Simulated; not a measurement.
**Geometry relaxation of MoSi₂**

The run: geometry relaxation of MoSi₂ (3 atoms in the cell). Method and program: DFT r2SCAN, scalar-relativistic, plane waves, PAW, no spin polarisation.

The structure derives from an entry of the Crystallography Open Database. Figures and captions count atoms from 1; the log counts them from 0 in places.

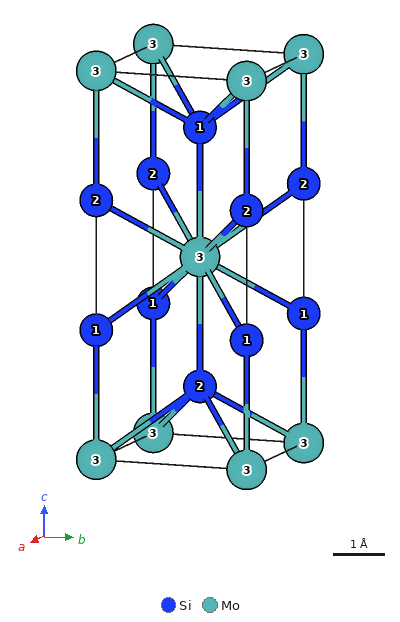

Fig. 1: The starting structure (ball-and-stick view of the cell 2 times as large as that of the calculation, set on its symmetry axes, seen slightly off an axis; atoms are numbered from 1 in the order of the input).

### Input file
```yaml
crystal:
  lattice:
    - [-1.6, 1.6, 3.9305]
    - [1.6, -1.6, 3.9305]
    - [1.6, 1.6, -3.9305]
  atoms:
    - { symbol: Si, position: [0.333, 0.333, 0.0] }
    - { symbol: Si, position: [0.667, 0.667, 0.0] }
    - { symbol: Mo, position: [0.0, 0.0, 0.0] }
basis:
  ecutwfc: 500
kpoints:
  mp_grid: { grid: [18, 18, 18] }
hamiltonian:
  xc: r2scan
scf:
  occupations: { method: gaussian, width: 0.1 }
output:
  forces: true
  stress: true
  eigenvalues: true
  write_density: true
  write_potential: true
  elf: true
  volumetric_format: npy
relax:
  adjacent_minimum: "off"
  f_tol: 0.005
  max_steps: 80
  cell: { stress_tol: 0.05 }
```

Run as:
```bash
dft run input.yaml --threads 1 --pin off --max-ram 2560MiB --backend cpu --events-out ev --progress --plain --runs-dir out
```

### What the program printed
```
Engine: dft, x86_64-unknown-linux-gnu
Pseudopotentials: kind: paw
Pseudopotential: Si, paw, valence charge 4, recommended cutoff 500 eV (meta_gga), Si.paw
Pseudopotential: Mo, paw, valence charge 14, recommended cutoff 500 eV (meta_gga), Mo.paw
Functional definition: r2SCAN
  parameter k0 = 0.174
  parameter k1 = 0.065
  parameter a1 = 4.9479
  exchange = r2scan_x(k0 = k0, k1 = k1, a1 = a1)
  correlation = r2scan_c
Crystal: 3 atoms, lattice volume = 40.248 Å³
Basis set: ecut = 500 eV, 1039 PW (Γ), exchange–correlation on 144×144×144 points (64 copies of the dense FFT grid, shifted against one another)
Bands: 15, of which v1, the nominal top of the filled ones, is band 11 counted from 1 (10 counted from 0)
Symmetry: 16 space group operations
Space group: I4/mmm (ITA 139), of the structure as read, at distance tolerance 3.4e-5 Å
k-points: 480 of 5832
Non-local potential: Si, projectors of the file, l = 0: 2, l = 1: 2, l = 2: 2
Non-local potential: Mo, projectors of the file, l = 0: 3, l = 1: 2, l = 2: 2, l = 3: 1
PAW form: soft (Blöchl's): semilocal exchange-correlation on the pseudo side does not see the compensation charge
PAW frozen core: Si, regenerated for the run's functional (the file was generated under x = pbe(κ = 0.804, μ = 0.2195149727645171), c = pbe(β = 0.06672455060314922))
PAW frozen core: Mo, regenerated for the run's functional (the file was generated under x = pbe(κ = 0.804, μ = 0.2195149727645171), c = pbe(β = 0.06672455060314922))
PAW one-centre angular grid: Si, 302 points (default); XC on 160 Gauss nodes
PAW one-centre angular grid: Mo, 590 points (default); XC on 160 Gauss nodes
Initial density: superposition of atomic densities (neutral atoms: chi_scale 0, normalization atom), corrected by the library's trained network
Initial wavefunctions: pseudopotential atomic-orbital guess
Functional: x = r2scan, c = r2scan; τ floored in thin density (d = 2e-4 eV/Å³)
SCF iter   1: F=—  HF=-6247.100953 eV  |F-HF|=—  |Δ(HF+E_count)|=         —  Δρ=7.89e-3  dr2=1.89e-2  dr2_τ=3.45e-2  ethr=1.77e-3  ⟨swp⟩=5.1  Hψ=39979  notcnv=0
preconditioner: auto → none  [insulator: Δε(μ)=0.120 eV  Ē_g=8.226 eV  σ=0.100 eV  W_gap=0.51  n_scr=10 (ndim 8)  ℏωp=21.9 eV  f_vac=0.000  D(μ)=0.19/eV (n_scr^D=0)  ε∞_Penn≈8.1]
SCF iter   2: F=—  HF=-6247.136132 eV  |F-HF|=—  |Δ(HF+E_count)|=   3.52e-2  Δρ=4.05e-3  dr2=6.62e-3  dr2_τ=5.59e-4  ethr=8.61e-5  ⟨swp⟩=2.0  Hψ=16506  notcnv=0  defer=1
SCF iter   3: F=—  HF=-6247.137330 eV  |F-HF|=—  |Δ(HF+E_count)|=   1.20e-3  Δρ=3.35e-3  dr2=7.98e-3  dr2_τ=6.38e-4  ethr=3.01e-5  ⟨swp⟩=2.0  Hψ=10553  notcnv=0  defer=1
SCF iter   4: F=—  HF=-6247.136076 eV  |F-HF|=—  |Δ(HF+E_count)|=   1.25e-3  Δρ=6.09e-4  dr2=6.49e-5  dr2_τ=1.36e-5  ethr=3.01e-5  ⟨swp⟩=2.6  Hψ=10971  notcnv=0  defer=1
SCF iter   5: F=—  HF=-6247.136111 eV  |F-HF|=—  |Δ(HF+E_count)|=   3.50e-5  Δρ=2.11e-4  dr2=8.23e-6  dr2_τ=5.72e-7  ethr=2.95e-7  ⟨swp⟩=2.1  Hψ=10731  notcnv=0  defer=1
SCF iter   6: F=—  HF=-6247.136126 eV  |F-HF|=—  |Δ(HF+E_count)|=   1.49e-5  Δρ=3.29e-5  dr2=2.75e-7  dr2_τ=8.58e-9  ethr=3.74e-8  ⟨swp⟩=2.2  Hψ=11274  notcnv=0  defer=1
SCF iter   7: F=-6247.136127 eV  HF=-6247.136127 eV  |F-HF|=2.42e-9  |Δ(HF+E_count)|=   1.07e-6  Δρ=8.25e-6  dr2=2.66e-8  dr2_τ=9.81e-9  ethr=4.55e-10  ⟨swp⟩=9.9  Hψ=52077  notcnv=0
SCF 1 converged in 7 iterations: F = -6247.136127 eV  dr2 = 2.66e-8
  greatest PAW one-centre occupation: 0.996 electrons in one spin orbital (limit 2), on the Mo atom at site 2 (counted from 0), in its partial waves of l = 0
relax step   1: F+E_penalty+E_count = -6247.13612670 eV  Δ(F+E_penalty+E_count) = +0.000e0 eV  max|allowed force component| = 3.605e-1 eV/Å  Δτ_max = 0.0000 Å  P = -1.419 GPa  Ω = 40.248 Å³  (7 SCF iters, dr2 threshold 1.00e-7 eV, accepted)
Crystal: 3 atoms, lattice volume = 39.967 Å³
Basis set: ecut = 500 eV, 1023 PW (Γ), exchange–correlation on 144×144×144 points (64 copies of the dense FFT grid, shifted against one another)
Initial density: handed on by an earlier stage of this run
Initial wavefunctions: those handed on with the density
iter 1 solved again at ethr=2.37e-6 eV; its pass at ethr=3.10e-3 eV (dr2=5.21e-4 eV) is discarded
SCF iter   1: F=—  HF=-6247.142433 eV  |F-HF|=—  |Δ(HF+E_count)|=         —  Δρ=1.42e-3  dr2=5.97e-4  dr2_τ=2.27e-3  ethr=2.37e-6  ⟨swp⟩=2.1  Hψ=45933  notcnv=0
preconditioner: auto → Kerker (q_TF=auto, 2.470 Å⁻¹)  [metal: Δε(μ)=0.096 eV  Ē_g=8.276 eV  σ=0.100 eV  W_gap=0.41  n_scr=10 (ndim 8)  ℏωp=22.0 eV  f_vac=0.000  D(μ)=0.21/eV (n_scr^D=0)]
SCF iter   2: F=—  HF=-6247.144275 eV  |F-HF|=—  |Δ(HF+E_count)|=   1.84e-3  Δρ=8.37e-4  dr2=1.87e-4  dr2_τ=6.68e-6  ethr=2.37e-6  ⟨swp⟩=2.0  Hψ=12083  notcnv=0
SCF iter   3: F=—  HF=-6247.144266 eV  |F-HF|=—  |Δ(HF+E_count)|=   8.91e-6  Δρ=2.51e-4  dr2=3.63e-5  dr2_τ=7.25e-6  ethr=8.49e-7  ⟨swp⟩=2.7  Hψ=11329  notcnv=0
SCF iter   4: F=—  HF=-6247.144262 eV  |F-HF|=—  |Δ(HF+E_count)|=   4.27e-6  Δρ=6.29e-5  dr2=1.76e-6  dr2_τ=1.89e-7  ethr=1.65e-7  ⟨swp⟩=2.5  Hψ=9979  notcnv=0
SCF iter   5: F=-6247.144262 eV  HF=-6247.144262 eV  |F-HF|=1.14e-7  |Δ(HF+E_count)|=   5.15e-7  Δρ=2.49e-5  dr2=2.59e-7  dr2_τ=1.15e-8  ethr=1.36e-9  ⟨swp⟩=9.4  Hψ=51272  notcnv=0
SCF 2 converged in 5 iterations: F = -6247.144262 eV  dr2 = 2.59e-7
  greatest PAW one-centre occupation: 0.997 electrons in one spin orbital (limit 2), on the Mo atom at site 2 (counted from 0), in its partial waves of l = 0
relax step   2: F+E_penalty+E_count = -6247.14426219 eV  Δ(F+E_penalty+E_count) = -8.135e-3 eV  max|allowed force component| = 3.622e-2 eV/Å  Δτ_max = 0.0157 Å  P = +0.617 GPa  Ω = 39.967 Å³  energy of the carried Pulay correction = +5.922e-5 eV  (5 SCF iters, dr2 threshold 3.00e-7 eV, accepted)
Crystal: 3 atoms, lattice volume = 40.055 Å³
iter 1 solved again at ethr=7.26e-7 eV; its pass at ethr=3.10e-3 eV (dr2=1.60e-4 eV) is discarded
SCF iter   1: F=—  HF=-6247.144705 eV  |F-HF|=—  |Δ(HF+E_count)|=         —  Δρ=5.06e-4  dr2=1.85e-4  dr2_τ=2.42e-4  ethr=7.26e-7  ⟨swp⟩=2.0  Hψ=43211  notcnv=0
preconditioner: auto → Kerker (q_TF=auto, 2.469 Å⁻¹)  [metal: Δε(μ)=0.105 eV  Ē_g=8.257 eV  σ=0.100 eV  W_gap=0.45  n_scr=10 (ndim 8)  ℏωp=22.0 eV  f_vac=0.000  D(μ)=0.21/eV (n_scr^D=0)]
SCF iter   2: F=—  HF=-6247.144904 eV  |F-HF|=—  |Δ(HF+E_count)|=   1.99e-4  Δρ=2.72e-4  dr2=5.83e-5  dr2_τ=1.40e-6  ethr=7.26e-7  ⟨swp⟩=2.0  Hψ=11234  notcnv=0
SCF iter   3: F=—  HF=-6247.144889 eV  |F-HF|=—  |Δ(HF+E_count)|=   1.54e-5  Δρ=6.24e-5  dr2=2.66e-6  dr2_τ=3.52e-7  ethr=2.65e-7  ⟨swp⟩=2.4  Hψ=10293  notcnv=0
SCF iter   4: F=-6247.144888 eV  HF=-6247.144888 eV  |F-HF|=5.62e-8  |Δ(HF+E_count)|=   3.16e-7  Δρ=2.20e-5  dr2=1.88e-7  dr2_τ=5.00e-8  ethr=1.36e-9  ⟨swp⟩=6.8  Hψ=46492  notcnv=0
SCF 3 converged in 4 iterations: F = -6247.144888 eV  dr2 = 1.88e-7
relax step   3: F+E_penalty+E_count = -6247.14488830 eV  Δ(F+E_penalty+E_count) = -6.261e-4 eV  max|allowed force component| = 5.280e-3 eV/Å  Δτ_max = 0.0020 Å  P = +0.091 GPa  Ω = 40.055 Å³  energy of the carried Pulay correction = +4.078e-5 eV  (4 SCF iters, dr2 threshold 3.00e-7 eV, accepted)
Crystal: 3 atoms, lattice volume = 40.075 Å³
iter 1 solved again at ethr=4.46e-9 eV; its pass at ethr=3.10e-3 eV (dr2=9.81e-7 eV) is discarded
SCF iter   1: F=—  HF=-6247.144885 eV  |F-HF|=—  |Δ(HF+E_count)|=         —  Δρ=4.27e-5  dr2=8.35e-7  dr2_τ=4.45e-6  ethr=4.46e-9  ⟨swp⟩=2.1  Hψ=43617  notcnv=0
preconditioner: auto → Kerker (q_TF=auto, 2.469 Å⁻¹)  [metal: Δε(μ)=0.102 eV  Ē_g=8.255 eV  σ=0.100 eV  W_gap=0.44  n_scr=10 (ndim 8)  ℏωp=21.9 eV  f_vac=0.000  D(μ)=0.21/eV (n_scr^D=0)]
SCF iter   2: F=—  HF=-6247.144891 eV  |F-HF|=—  |Δ(HF+E_count)|=   6.53e-6  Δρ=2.62e-5  dr2=3.05e-7  dr2_τ=1.51e-8  ethr=3.79e-9  ⟨swp⟩=2.0  Hψ=12479  notcnv=0
SCF iter   3: F=-6247.144891 eV  HF=-6247.144891 eV  |F-HF|=8.30e-9  |Δ(HF+E_count)|=  8.60e-10  Δρ=6.83e-6  dr2=2.35e-8  dr2_τ=3.75e-9  ethr=1.20e-10  ⟨swp⟩=6.2  Hψ=43567  notcnv=0
SCF 4 converged in 3 iterations: F = -6247.144891 eV  dr2 = 2.35e-8
relax step   4: F+E_penalty+E_count = -6247.14489109 eV  Δ(F+E_penalty+E_count) = -2.786e-6 eV  max|allowed force component| = 2.031e-4 eV/Å  Δτ_max = 0.0003 Å  P = -0.013 GPa  Ω = 40.075 Å³  energy of the carried Pulay correction = +3.641e-5 eV  (3 SCF iters, dr2 threshold 2.65e-8 eV, accepted)
Initial wavefunctions: pseudopotential atomic-orbital guess (no wavefunctions were taken with the density)
iter 1 solved again at ethr=2.56e-8 eV; its pass at ethr=3.10e-3 eV (dr2=5.64e-6 eV) is discarded
SCF iter   1: F=—  HF=-6247.144858 eV  |F-HF|=—  |Δ(HF+E_count)|=         —  Δρ=1.30e-5  dr2=2.82e-8  dr2_τ=6.44e-8  ethr=2.56e-8  ⟨swp⟩=3.6  Hψ=62227  notcnv=0
preconditioner: auto → Kerker (q_TF=auto, 2.469 Å⁻¹)  [metal: Δε(μ)=0.101 eV  Ē_g=8.255 eV  σ=0.100 eV  W_gap=0.44  n_scr=10 (ndim 8)  ℏωp=21.9 eV  f_vac=0.000  D(μ)=0.21/eV (n_scr^D=0)]
SCF iter   2: F=—  HF=-6247.144857 eV  |F-HF|=—  |Δ(HF+E_count)|=   4.58e-7  Δρ=6.91e-6  dr2=7.70e-9  dr2_τ=2.05e-9  ethr=1.28e-10  ⟨swp⟩=2.2  Hψ=11336  notcnv=0
SCF iter   3: F=—  HF=-6247.144857 eV  |F-HF|=—  |Δ(HF+E_count)|=   2.64e-9  Δρ=1.61e-6  dr2=9.08e-10  dr2_τ=2.18e-10  ethr=3.50e-11  ⟨swp⟩=2.0  Hψ=12058  notcnv=0
SCF iter   4: F=—  HF=-6247.144857 eV  |F-HF|=—  |Δ(HF+E_count)|=  1.51e-10  Δρ=3.90e-7  dr2=4.17e-11  dr2_τ=6.32e-12  ethr=4.13e-12  ⟨swp⟩=2.0  Hψ=10414  notcnv=0
SCF iter   5: F=-6247.144857 eV  HF=-6247.144857 eV  |F-HF|=9.09e-13  |Δ(HF+E_count)|=  2.36e-11  Δρ=6.21e-8  dr2=9.74e-13  dr2_τ=1.43e-13  ethr=1.00e-12  ⟨swp⟩=5.9  Hψ=30954  notcnv=0
SCF 5 converged in 5 iterations: F = -6247.144857 eV  dr2 = 9.74e-13
relax step   5: F+E_penalty+E_count = -6247.14485733 eV  Δ(F+E_penalty+E_count) = +3.376e-5 eV  max|allowed force component| = 2.184e-4 eV/Å  Δτ_max = 0.0000 Å  P = -0.014 GPa  Ω = 40.075 Å³  stress off target by 1.54e-2 GPa  SCF on the basis re-selected at this cell (its energy is not comparable with the rows above)  (5 SCF iters)
```

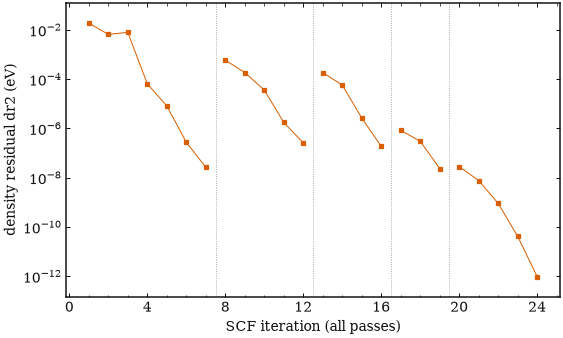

Fig. 2: Convergence of the self-consistent field: density residual dr2 against the SCF iteration. The dotted lines part the SCF passes of the relaxation: geometry steps, rejected trials and re-solves on a re-selected basis. The 5 passes take 3 to 7 iterations each, 24 in all.

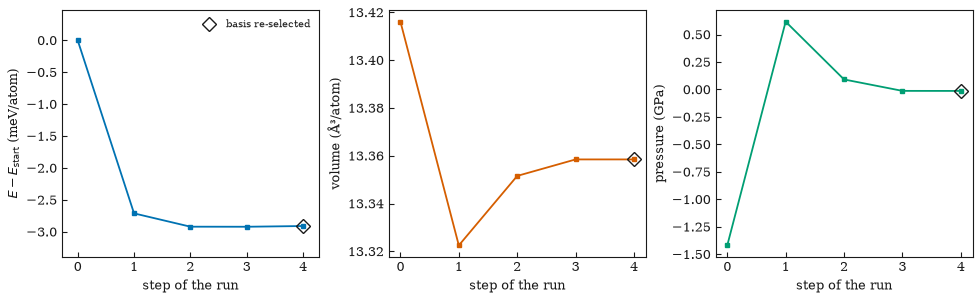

Fig. 3: Progress of the relaxation, step by step (the first geometry is step 0 here and step 1 in the log).

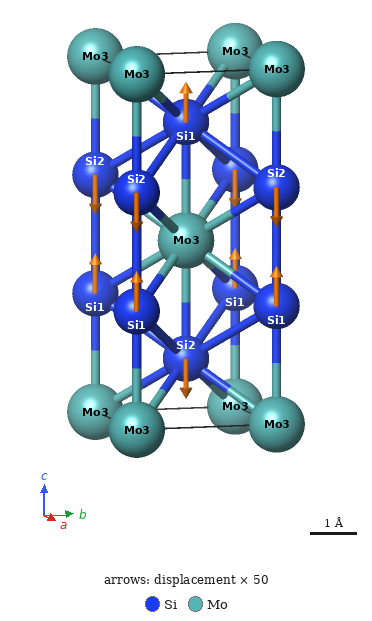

Fig. 4: The starting structure with the displacements (without the part carried along by the change of the cell) as orange arrows, magnified 50 times (ball-and-stick view of the cell 2 times as large as that of the calculation, set on its symmetry axes, seen slightly off an axis). The largest moves relative to the cell, 0.018 Å, are those of Si1 and Si2. Mo stays in place. Cell: a = b 3.200 → 3.202 Å (+0.1 %), c 7.861 → 7.819 Å (−0.5 %). Volume −0.4 %. Distances before and after: Si1–Si2 2.626 → 2.576 Å, Si1–Mo3 2.616 → 2.605 Å. The space group stays I4/mmm (No. 139). After 3 geometry steps the energy has fallen by 2.9 meV per atom. The largest force component goes from 0.36 to 0.00022 eV/Å. The pressure goes from −1.42 to −0.01 GPa. A last SCF at the same geometry on a re-selected plane-wave basis shifts the energy by +0.0 meV per atom. (Atoms are counted from 1 in the order of the input.)

```
basis re-selected at this cell: Δ(F+E_penalty+E_count) = +3.376e-5 eV, ΔP = -0.000 GPa vs the last step (what re-selecting the basis moved, of the pressure what is left beyond the Pulay correction that the steps carried, after the strain that the cell walked since its last selection, with what the two solves' SCF thresholds leave and, on support functions, any second-order correction that the steps lacked; it is no measure of the basis error at this ecutwfc). This SCF's stress stands 1.54e-2 GPa from its target on what of the cell is left free (relax.cell.stress_tol is 5.00e-2 GPa) and its largest allowed force component is 2.18e-4 eV/Å (relax.f_tol is 5.00e-3 eV/Å): within both
SCF converged after 5 iterations
Free energy (F): -6247.144857 eV
Harris-Foulkes:  -6247.144857 eV  (|F-HF|=9.09e-13)
Internal energy: -6247.143803 eV  (E = F + TS)
E sigma→0 (E₀):  -6247.144330 eV
Entropy (-TS):   -0.001054 eV (-0.351 meV/atom)
Fermi energy:    16.036886 eV
--- Per-component energies (eV) ---
  E_band       = -60.173617
  E_kinetic    = 530.734932
  E_local      = -1142.896794  (includes V_loc(G=0)·N_el)
  E_nonlocal   = 190.130976
  E_hartree    = 426.636235
  E_xc         = -286.076009
  E_vxc        = -363.274362  (∫ρ·V_xc dr)
  E_paw        = -4256.261313  (= ΣΔE_a)
  E_vpaw       = -149.719891  (= ΣTr[D̂ρ^β])
  E_aug_tail   = 0.000015  (compensation charges beyond the density's cutoff)
  E_vtau       = 21.579039  (kinetic-family band-sum trace: ∫τ·v_τ [+ j·A + Jᵃ·Aᵃ] dr)
  E_ewald      = -1709.037776
  E_core_change = -0.374070  (= ΣΔE_core)
  E_smearing   = -0.001054  (= −TS)
  E_closure    = -0.000000  (closes the sum)
  Σ components = -6247.144857   (vs F -6247.144857, Δ=0.00e0)
--- Forces (eV/Å), atoms counted from 1 ---
  atom   1  Si     0.00000000     0.00000000     0.00021841
  atom   2  Si    -0.00000000     0.00000000    -0.00021841
  atom   3  Mo     0.00000000     0.00000000     0.00000000
  max |Σ_I F_I| component: 3.47e-17 eV/Å
--- Stress (GPa, compression-positive) ---
       -0.015396       0.000000       0.000000
        0.000000      -0.015396      -0.000000
       -0.000000       0.000000      -0.009873
  P = ⅓ Tr σ = -0.0136 GPa (-0.136 kbar)
--- Band table (eV; the first three rows and the last of 480) ---
  k-point 0: bands = ["-46.6038", "-20.0300", "-19.9411", "-19.9411", "1.8421", "9.2616", "12.5732", "12.9180", "13.2282", "13.2282", "16.3792", "19.4334", "19.5136", "19.7042", "19.7042"]
  k-point 1: bands = ["-46.6026", "-20.0283", "-19.9495", "-19.9482", "1.9440", "9.3515", "12.1323", "12.9406", "12.9661", "13.6995", "15.9862", "19.1605", "19.6033", "19.6377", "19.7605"]
  k-point 2: bands = ["-46.5990", "-20.0234", "-19.9732", "-19.9685", "2.2449", "9.6020", "11.5637", "12.3319", "13.0126", "14.2912", "15.0555", "18.6750", "19.5603", "19.8965", "19.9434"]
  k-point 479: bands = ["-46.6031", "-20.0592", "-19.9431", "-19.9431", "3.8929", "5.3291", "12.3924", "13.7727", "15.4220", "15.4220", "15.4753", "15.4753", "16.5244", "21.2001", "21.8484"]
--- Relaxed structure (4 steps of the walk, 4 accepted, 1 SCFs on fresh bases) ---
  F+E_penalty+E_count = -6247.14485733 eV   max|allowed force component| = 2.184e-4 eV/Å   (the final SCF, on the basis selected at the relaxed cell)
  cell:  # Å, volume = 40.0754 Å³
    - [-1.6008747233696394, 1.6008747233696394, 3.9093339325236376]
    - [1.6008747233696394, -1.6008747233696394, 3.9093339325236376]
    - [1.6008747233696394, 1.6008747233696394, -3.9093339325236376]
  atoms:
    - { symbol: Si, position: [0.33528777266476084, 0.33528777266476084, -4.164990472214468e-34] }
    - { symbol: Si, position: [0.6647122273352392, 0.6647122273352392, -3.347299867576935e-34] }
    - { symbol: Mo, position: [2.29869434017192e-21, 2.2986943401725844e-21, 6.2834091365953985e-34] }
```

### Trajectory as extended XYZ (Å, eV, eV/Å), 5 frames, from step=1 to step=5
```
3
Lattice="-1.6000 1.6000 3.9305 1.6000 -1.6000 3.9305 1.6000 1.6000 -3.9305" Properties=species:S:1:pos:R:3:forces:R:3 step=1 energy=-6247.13613 pressure_GPa=-1.42
Si    0.0000    0.0000    2.6177    0.0000   0.0000   0.3605
Si    0.0000    0.0000    5.2433    0.0000   0.0000  -0.3605
Mo    0.0000    0.0000    0.0000    0.0000   0.0000   0.0000
3
Lattice="-1.6011 1.6011 3.8976 1.6011 -1.6011 3.8976 1.6011 1.6011 -3.8976" Properties=species:S:1:pos:R:3:forces:R:3 step=2 energy=-6247.14426 pressure_GPa=0.62
Si    0.0000    0.0000    2.6114    0.0000   0.0000   0.0362
Si    0.0000    0.0000    5.1839    0.0000   0.0000  -0.0362
Mo    0.0000    0.0000    0.0000    0.0000   0.0000   0.0000
3
Lattice="-1.6005 1.6005 3.9091 1.6005 -1.6005 3.9091 1.6005 1.6005 -3.9091" Properties=species:S:1:pos:R:3:forces:R:3 step=3 energy=-6247.14489 pressure_GPa=0.09
Si    0.0000    0.0000    2.6210    0.0000   0.0000   0.0053
Si    0.0000    0.0000    5.1971    0.0000   0.0000  -0.0053
Mo    0.0000    0.0000    0.0000    0.0000   0.0000   0.0000
3
Lattice="-1.6009 1.6009 3.9093 1.6009 -1.6009 3.9093 1.6009 1.6009 -3.9093" Properties=species:S:1:pos:R:3:forces:R:3 step=4 energy=-6247.14489 pressure_GPa=-0.01
Si    0.0000    0.0000    2.6215    0.0000   0.0000   0.0002
Si    0.0000    0.0000    5.1972    0.0000   0.0000  -0.0002
Mo    0.0000    0.0000    0.0000    0.0000   0.0000   0.0000
3
Lattice="-1.6009 1.6009 3.9093 1.6009 -1.6009 3.9093 1.6009 1.6009 -3.9093" Properties=species:S:1:pos:R:3:forces:R:3 step=5 energy=-6247.14486 pressure_GPa=-0.01
Si    0.0000    0.0000    2.6215    0.0000   0.0000   0.0002
Si    0.0000    0.0000    5.1972    0.0000   0.0000  -0.0002
Mo    0.0000    0.0000    0.0000    0.0000   0.0000   0.0000
```

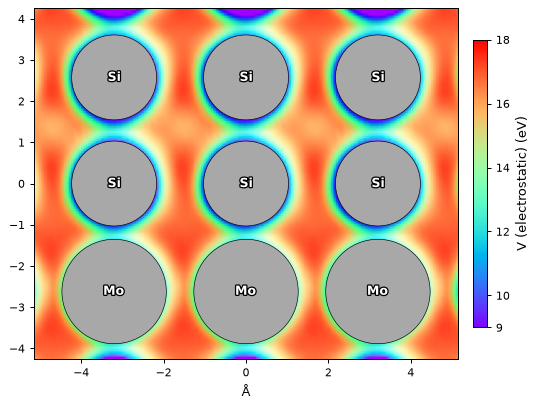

Fig. 5: Electrostatic potential (local pseudopotential plus Hartree) felt by an electron on the (010) plane of the conventional cell. Grey discs, where drawn, cover atomic cores. Atoms in the plane: Si and Mo. Outside the cores the potential energy rises away from the atoms and is highest about 1.6 Å from the nearest atoms; outside the discs it spans about 8 eV, and its zero is arbitrary. In a PAW calculation such maps are meaningful between the atoms, not at the nuclei.

### Summary

- outcome: converged
- space group (tolerance 0.01 Å): I4/mmm (139)
- electrons treated: 22
- free energy: −6247.1449 eV
- Fermi energy: 16.037 eV
- gap on the k-point mesh: none (metallic)
- pressure: −0.01 GPa
- final volume: 40.08 Å³
- largest force (length of the vector) at the end: under 0.001 eV/Å
- final cell: a = 4.518 Å, b = 4.518 Å, c = 4.518 Å, α = 138.49°, β = 138.49°, γ = 60.15°
- hardware: 1 thread of Intel Xeon (Sapphire Rapids), 32 GiB of memory available, shared host
- wall time: 2.5 min
- peak memory: 0.9 GiB
